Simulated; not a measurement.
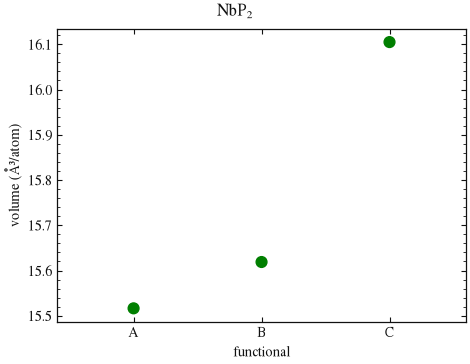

The figure shows the volume by functional for NbP₂, space group C2/m (No. 12). The labels are replaced by letters. In alphabetical order the cases are: PBE; PBE+D3(BJ); PBEsol.

The given structure:
```yaml
crystal:
  lattice:
    - [4.44400, -1.65186, 0.00000]
    - [4.44400, 1.65186, 0.00000]
    - [-3.68224, 0.00000, 6.62289]
  atoms:
    - { symbol: Nb, position: [0.84015, 0.84015, 0.79883] }
    - { symbol: Nb, position: [0.15985, 0.15985, 0.20117] }
    - { symbol: P, position: [0.59729, 0.59729, 0.90152] }
    - { symbol: P, position: [0.40271, 0.40271, 0.09848] }
    - { symbol: P, position: [0.13268, 0.13268, 0.52639] }
    - { symbol: P, position: [0.86732, 0.86732, 0.47361] }
```

Computed with an electronic-structure code: volume and cell lengths of one structure relaxed by several density functionals; plane waves with PAW datasets, Γ-centred k mesh. All runs: no spin polarisation.

occupations Gaussian; smearing width 0.1 eV.

The space group named is that of the starting cell.

### Which letter stands for which functional?

A: PBE+D3(BJ) (15.5 Å³/atom); B: PBEsol (15.6 Å³/atom); C: PBE (16.1 Å³/atom).

Time and hardware: 3 of the runs behind this (inputs of 6 atoms) needed 99 s to 3.3 min of wall time each, on one thread of AMD EPYC 9R45 (Zen 5) or Intel Xeon Platinum 8375C (Ice Lake). The hosts were shared, so the times are rough. The program was a development build.
